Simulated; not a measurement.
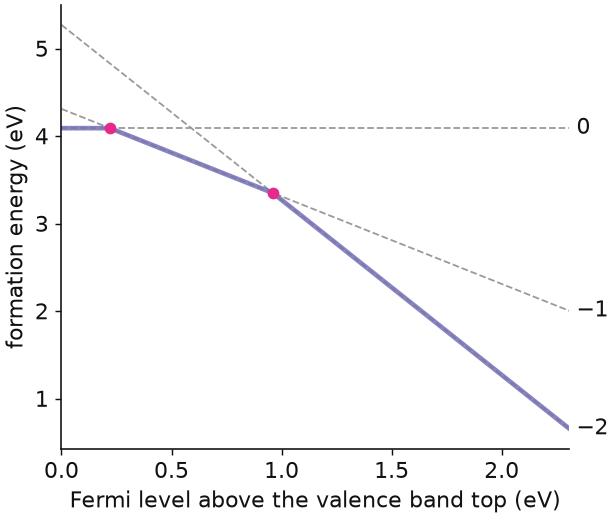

The plot gives the computed formation energy of each charge state against the Fermi level for interstitial (added O) in SiC. The thick line follows the lowest charge state; the axis spans the host's computed gap.

Cell as given: a = 3.092 Å, b = 3.092 Å, c = 5.074 Å, α = 90.00°, β = 90.00°, γ = 120.00°; 4 atoms.

Calculation: charge states of a point defect in a periodic supercell, each relaxed, energies over the elements' standard states with the Fermi level at the host's valence band top, point-charge and potential alignment terms added, no band filling term, levels over that top; plane waves with PAW datasets; energies extrapolated to zero smearing. Level: PBE, allowed.

host atoms in supercell 16; wave cutoff 420 eV; k mesh 4×4×4; occupations Gaussian; smearing width 0.01 eV; k shift (0, 0, 0) (mesh steps); start displacement 0 Å; defect kind interstitial; removed element none; added element O; defect place (0, 0, 0.1667) (fraction of the host cell vector); host gap 2.307 eV; static dielectric xx yy zz (10.21, 10.21, 11.38).

Question: Where do the charge transition levels lie?

Answer: The stable charge changes at 0.22 eV (0/−1) and 0.96 eV (−1/−2) above the valence band top.

Question: Which charge is stable in p-type, intrinsic and n-type conditions?

Answer: Of the charges run, the lowest is 0 at the valence band top, −2 at mid-gap and −2 at the conduction band bottom, 2.31 eV higher.

Question: What is the formation energy at mid-gap?

Answer: With the Fermi level at mid-gap the formation energy is 3.0 eV against the elements' standard states.

Limits of the calculation: charged cell in a neutralising background; coarse k mesh; fractional moment from partly filled bands; narrow smearing for a metal; no spin polarisation, a magnetic state may lie lower; potential alignment in doubt; small supercell; symmetry that the supercell leaves at the site kept.

Wall times: PBE single point (16 atoms), 1.9 s; PBE relaxation (3 runs, 17 atoms), 12 to 46 s each. They ran on 4 threads of Arm Neoverse V1. Launch command: `dft run input.yaml --threads 4 --pin off --max-ram 8192MiB --backend cpu --events-out ev --progress --plain --runs-dir out`. This isn't a like-for-like benchmark. The machines were shared, and the program was a development build.
